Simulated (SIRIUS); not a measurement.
**A series of single points on PtSe$_{2}$**

System: PtSe$_{2}$ (P-3m1, 3 atoms in the cell).
Method: Kohn-Sham DFT of a periodic cell, PBEsol, dojo-sr-pbesol-0.4.1-standard, no spin polarisation (SIRIUS 7.12.0).

The 7 runs differ only in the geometry, by an even scaling of the cell at fixed fractional positions. The structure derives from an entry of the Crystallography Open Database.

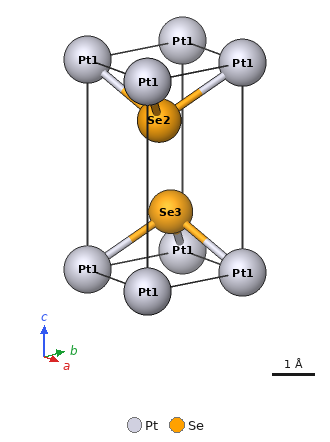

Figure 1. The structure of run 4 (ball-and-stick view of the cell of the calculation, seen slightly off an axis; atoms are numbered from 1 in the order of the input). An atom can appear more than once, as a periodic image.

### Input of run 4
```
{
  "control": {
    "processing_unit": "cpu",
    "verbosity": 2,
    "num_bands_to_print": 35,
    "print_forces": true,
    "print_stress": true
  },
  "parameters": {
    "electronic_structure_method": "pseudopotential",
    "xc_functionals": ["XC_GGA_X_PBE_SOL", "XC_GGA_C_PBE_SOL"],
    "gk_cutoff": 9.3,
    "pw_cutoff": 18.6,
    "ngridk": [8, 8, 5],
    "shiftk": [0, 0, 0],
    "smearing": "fermi_dirac",
    "smearing_width": 0.0018374661,
    "num_bands": 35,
    "num_mag_dims": 0,
    "num_dft_iter": 100,
    "energy_tol": 1e-08,
    "density_tol": 1e-06
  },
  "iterative_solver": {
    "type": "davidson",
    "min_tolerance": 1e-10
  },
  "mixer": {
    "type": "anderson",
    "beta": 0.7,
    "max_history": 8
  },
  "settings": {
    "tol_ne": 1e-10,
    "pseudo_grid_cutoff": 6.5
  },
  "unit_cell": {
    "lattice_vectors": [
      [7.037340088106, 0.0, 0.0],
      [-3.518670044053, 6.094515291383, 0.0],
      [0.0, 0.0, 9.565793642856]
    ],
    "atom_coordinate_units": "lattice",
    "atom_types": ["Pt", "Se"],
    "atom_files": {
      "Pt": "Pt.json",
      "Se": "Se.json"
    },
    "atoms": {
      "Pt": [
        [0.0, 0.0, 0.0]
      ],
      "Se": [
        [0.6666666667, 0.3333333333, 0.75],
        [0.3333333333, 0.6666666667, 0.25]
      ]
    }
  }
}
```

Command:
```bash
upf_to_json Pt.upf
upf_to_json Se.upf
OMP_NUM_THREADS=4 sirius.scf --input=sirius.json --output=out.json --task=0
```

Lattice vectors (Å) and fractional positions of run 4:
```
   3.724000    0.000000    0.000000
  -1.862000    3.225079    0.000000
   0.000000    0.000000    5.062000
Pt  0.000000  0.000000  0.000000
Se  0.666667  0.333333  0.750000
Se  0.333333  0.666667  0.250000
```

Run 3 differs from it as follows:
```diff
-      [7.037340088106, 0.0, 0.0],
-      [-3.518670044053, 6.094515291383, 0.0],
-      [0.0, 0.0, 9.565793642856]
+      [6.990108194546, 0.0, 0.0],
+      [-3.495054097367, 6.053611271796, 0.0],
+      [0.0, 0.0, 9.501591751126]
```

### Results, with one run withheld

| run | volume per atom (Å³) | free energy per atom, from the lowest run given (meV) | pressure (GPa) |
| --- | --- | --- | --- |
| 1 | 19.049 | 52.40 | 11.85 |
| 2 | 19.455 | 27.11 | 8.19 |
| 3 | 19.860 | ? | ? |
| 4 | 20.265 | 1.82 | 2.03 |
| 5 | 20.671 | 0.00 | −0.56 |
| 6 | 21.076 | 4.36 | −2.86 |
| 7 | 21.481 | 14.23 | −4.91 |

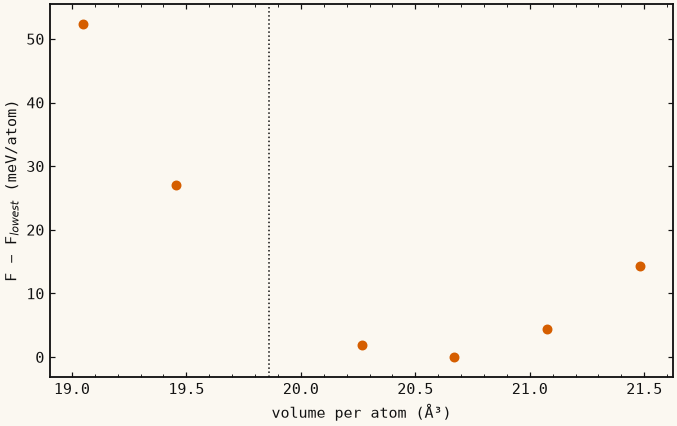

Figure 2. Free energy per atom of the runs given; the dotted line marks run 3.

Fit the runs given and predict run 3.

A cubic polynomial in V^(−2/3) (the Birch–Murnaghan form), fitted to the 6 runs given, misses them by at most 0.01 meV per atom. With x = V^(−2/3) − 0.13437 Å⁻², it reads F = 1.3801 + 2535.1 x + 1.0481e+06 x² + 3.0249e+06 x³ (meV per atom). At run 3 it gives 10.59 meV per atom, and the run itself gives 10.57. The slope of the fit gives a pressure −dF/dV of 4.94 GPa there, and the run prints 4.93 GPa. The fit has its minimum at 20.581 Å³ per atom, where V d²F/dV² gives 127 GPa. Cell shape and fractional positions are held, so this is the stiffness under even scaling; the relaxed bulk modulus wasn't computed and can be far lower in a crystal of layers, chains or molecules like this one.

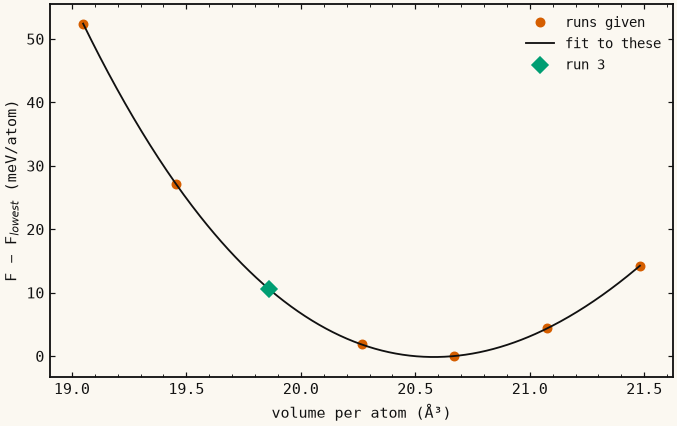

Figure 3. The fit and the withheld run.

### Some lines of the output (run 3)
```
[...]
[find] Free energy (E-TS)             :    -372.81895797 (Ha),    -745.63791594 (Ry)
[find] Efermi                         :       0.51906783
[find] Total energy                   :    -372.81873654 (Ha),    -745.63747309 (Ry)
[find] Free energy (E-TS)             :    -372.81895833 (Ha),    -745.63791667 (Ry)
[find] Efermi                         :       0.51905922
[find] Total energy                   :    -372.81873665 (Ha),    -745.63747330 (Ry)
[find] Free energy (E-TS)             :    -372.81895844 (Ha),    -745.63791687 (Ry)
[find] Efermi                         :       0.51906647
[find] Free energy (E-TS)             :    -372.81895846 (Ha),    -745.63791692 (Ry)
[find] Efermi                         :       0.51906451
[find] Total energy                   :    -372.81873666 (Ha),    -745.63747332 (Ry)
[find] Free energy (E-TS)             :    -372.81895847 (Ha),    -745.63791694 (Ry)
[find] Efermi                         :       0.51906425
[find] Efermi                         :       0.51906424
```

Notes: Spin–orbit coupling is left out, which matters for Pt.

Time and hardware: 7 timed runs behind this (PBEsol single point; inputs of 3 atoms) took 58 to 68 s of wall time each (median 63 s), on 4 threads of Intel Xeon Platinum 8375C (Ice Lake). The hosts were shared with other jobs, which can slow a run.
